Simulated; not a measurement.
## Mending a single-point calculation on CdNi$_{3}$N

System: CdNi$_{3}$N (Pm-3m, 5 atoms in the cell).
Method of run 1: DFT, PBE, plane waves, PAW, no spin polarisation.

The structure derives from an entry of the Crystallography Open Database. The run did not end well. Text and figures count atoms from 1; the logs count them from 0 in places.

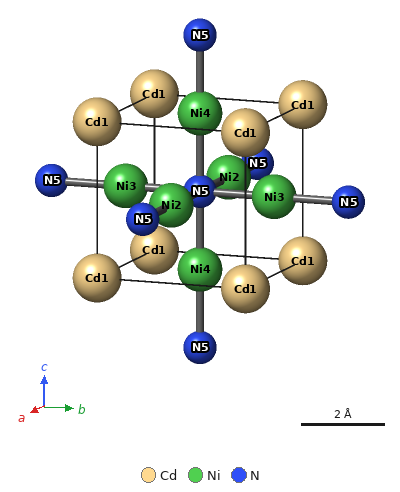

**Figure 1.** The structure as given in the input (ball-and-stick view of the cell of the calculation, seen slightly off an axis; bonded neighbours outside the cell are drawn too; atoms are numbered from 1 in the order of the input).

The input, run 1:
```yaml
crystal:
  lattice:
    - [3.866203, 0.0, 0.0]
    - [0.0, 3.866203, 0.0]
    - [0.0, 0.0, 3.866203]
  atoms:
    - { symbol: Cd, position: [0.0, 0.0, 0.0] }
    - { symbol: Ni, position: [0.0, 0.5, 0.5] }
    - { symbol: Ni, position: [0.5, 0.0, 0.5] }
    - { symbol: Ni, position: [0.5, 0.5, 0.0] }
    - { symbol: "N", position: [0.5, 0.5, 0.5] }
  symmetry: { tolerance: 0.0003 }
kpoints:
  mp_grid: { grid: [5, 5, 5], shift: [0, 0, 0] }
magnetization:
  spin_polarized: false
scf:
  occupations: { method: fermi_dirac }
  max_iter: 1
hamiltonian:
  pseudopotentials: { kind: paw }
  xc: pbe
basis:
  ecutwfc: 420
output:
  forces: true
  stress: true
  eigenvalues: true
```

Launched with:
```bash
dft run input.yaml --threads 1 --pin off --max-ram 2560MiB --backend cpu --events-out ev --progress --plain --runs-dir out
```

Hardware: 1 thread of Arm Neoverse V2, 24 GiB of memory available, shared host.

Output, shortened to warnings, some set-up lines, iterations and results (run 1):
```
Error: did not converge after 1 iterations: dr2 = 4.44e-3 (threshold 1.00e-7), under the density mixer `msr1`, which `scf.mixing.algorithm: auto` chose by the deck's other keys (type `scf.mixing.algorithm: msr1` to keep it); raise `scf.max_iter`, which need not help a stalled SCF, or adjust the mixing (`scf.mixing`) or, under a smearing, its width (`scf.occupations.width`, in either direction: …
Basis set: ecut = 420 eV, 1141 PW (Γ), exchange–correlation on 54×54×54 points (8 copies of the dense FFT grid, shifted against one another)
Symmetry: 48 space group operations
k-points: 10 of 125
Initial density: superposition of atomic densities (neutral atoms: chi_scale 0, normalization atom), corrected by the library's trained network
[...]
SCF iter   1: F=—  HF=-26157.958605 eV  |F-HF|=—  |Δ(HF+E_count)|=         —  Δρ=3.22e-3  dr2=4.44e-3  ethr=1.77e-3  ⟨swp⟩=5.9  Hψ=4205  notcnv=0
preconditioner: auto → Kerker (q_TF=auto, 2.874 Å⁻¹)  [metal: Δε(μ)=0.143 eV  Ē_g=9.852 eV  σ=0.100 eV  W_gap=0.31  n_scr=26 (ndim 8)  ℏωp=33.5 eV  f_vac=0.000  D(μ)=3.09/eV (n_scr^D=26)]
[...]
```

Question: What should be changed in this input?

Answer: The input was spoiled on purpose: too few SCF iterations. The cap is below what the field needs. The run did not converge: “did not converge after 1 iterations: dr2 = 4.44e-3 (threshold 1.00e-7), under the density mixer `msr1`, which `scf.mixing.algorithm: auto` chose by the deck's other keys (type `scf.mixing.algorithm: msr1` to keep it) …” Its last values aren't those of a finished run.

A run of the same system that converges differs from this input as follows (lines with − go, lines with + come):
```diff
-  max_iter: 1
```

Output, shortened to warnings, some set-up lines, iterations and results (run 2):
```
Basis set: ecut = 420 eV, 1141 PW (Γ), exchange–correlation on 54×54×54 points (8 copies of the dense FFT grid, shifted against one another)
Symmetry: 48 space group operations
k-points: 10 of 125
Initial density: superposition of atomic densities (neutral atoms: chi_scale 0, normalization atom), corrected by the library's trained network
[...]
SCF iter   1: F=—  HF=-26157.958244 eV  |F-HF|=—  |Δ(HF+E_count)|=         —  Δρ=3.26e-3  dr2=4.56e-3  ethr=1.77e-3  ⟨swp⟩=6.0  Hψ=1543  notcnv=0  defer=4
SCF iter   2: F=—  HF=-26157.958085 eV  |F-HF|=—  |Δ(HF+E_count)|=   1.59e-4  Δρ=1.69e-3  dr2=1.59e-3  ethr=5.77e-6  ⟨swp⟩=2.0  Hψ=953  notcnv=0  defer=5
SCF iter   3: F=—  HF=-26157.957909 eV  |F-HF|=—  |Δ(HF+E_count)|=   1.76e-4  Δρ=4.94e-4  dr2=1.06e-4  ethr=2.01e-6  ⟨swp⟩=2.0  Hψ=587  notcnv=0  defer=5
SCF iter   4: F=—  HF=-26157.957883 eV  |F-HF|=—  |Δ(HF+E_count)|=   2.61e-5  Δρ=2.00e-4  dr2=2.77e-5  ethr=1.34e-7  ⟨swp⟩=2.0  Hψ=599  notcnv=0  defer=5
SCF iter   5: F=—  HF=-26157.957997 eV  |F-HF|=—  |Δ(HF+E_count)|=   1.14e-4  Δρ=6.57e-5  dr2=2.67e-6  ethr=3.50e-8  ⟨swp⟩=2.1  Hψ=687  notcnv=0  defer=5
SCF iter   6: F=—  HF=-26157.957996 eV  |F-HF|=—  |Δ(HF+E_count)|=   4.85e-7  Δρ=1.71e-5  dr2=2.19e-7  ethr=3.38e-9  ⟨swp⟩=1.4  Hψ=490  notcnv=0  defer=5
SCF iter   7: F=-26157.957996 eV  HF=-26157.957996 eV  |F-HF|=8.04e-9  |Δ(HF+E_count)|=   2.57e-8  Δρ=6.46e-6  dr2=1.54e-8  ethr=1.27e-10  ⟨swp⟩=8.1  Hψ=1995  notcnv=0
SCF 1 converged in 7 iterations: F = -26157.957996 eV  dr2 = 1.54e-8
SCF converged after 7 iterations
Free energy (F): -26157.957996 eV
Harris-Foulkes:  -26157.957996 eV  (|F-HF|=8.04e-9)
Internal energy: -26157.846562 eV  (E = F + TS)
E sigma→0 (E₀):  -26157.902279 eV
Entropy (-TS):   -0.111435 eV (-22.287 meV/atom)
Fermi energy:    17.128569 eV
--- Per-component energies (eV) ---
  E_band       = -1208.888319
  E_kinetic    = 1484.848496
  E_local      = -13713.606074  (includes V_loc(G=0)·N_el)
  E_nonlocal   = 2000.716363
  E_hartree    = 5900.204511
  E_xc         = -490.359947
  E_vxc        = -625.137012  (∫ρ·V_xc dr)
  E_paw        = -9111.092091  (= ΣΔE_a)
  E_vpaw       = -2156.109815  (= ΣTr[D̂ρ^β])
  E_aug_tail   = 0.001778  (compensation charges beyond the density's cutoff)
  E_ewald      = -12228.559598
  E_smearing   = -0.111435  (= −TS)
  E_closure    = -0.000000  (closes the sum)
  Σ components = -26157.957996   (vs F -26157.957996, Δ=0.00e0)
--- Forces (eV/Å), atoms counted from 1 ---
  atom   1  Cd     0.00000000    -0.00000000    -0.00000000
  atom   2  Ni     0.00000000    -0.00000000     0.00000000
  atom   3  Ni     0.00000000    -0.00000000    -0.00000000
  atom   4  Ni     0.00000000    -0.00000000     0.00000000
  atom   5  N      0.00000000     0.00000000    -0.00000000
  max |Σ_I F_I| component: 1.72e-28 eV/Å
--- Stress (GPa, compression-positive) ---
       -1.177714      -0.000000       0.000000
       -0.000000      -1.177714       0.000000
        0.000000       0.000000      -1.177714
  P = ⅓ Tr σ = -1.1777 GPa (-11.777 kbar)
```

The two runs side by side:

```tsv
quantity	run 1	run 2
outcome	not converged	converged
free energy per atom (eV)	–	−5231.5916
pressure (GPa)	–	−1.18
volume per atom (Å³)	–	11.56
largest force (eV/Å)	–	0.000
SCF iterations	–	7
irreducible k-points	–	10
plane waves at Γ	–	1141
wall time (shared host)	1.1 s	1.8 s
```

Notes on run 2: The run has no spin polarisation, so a magnetic state may lie lower.
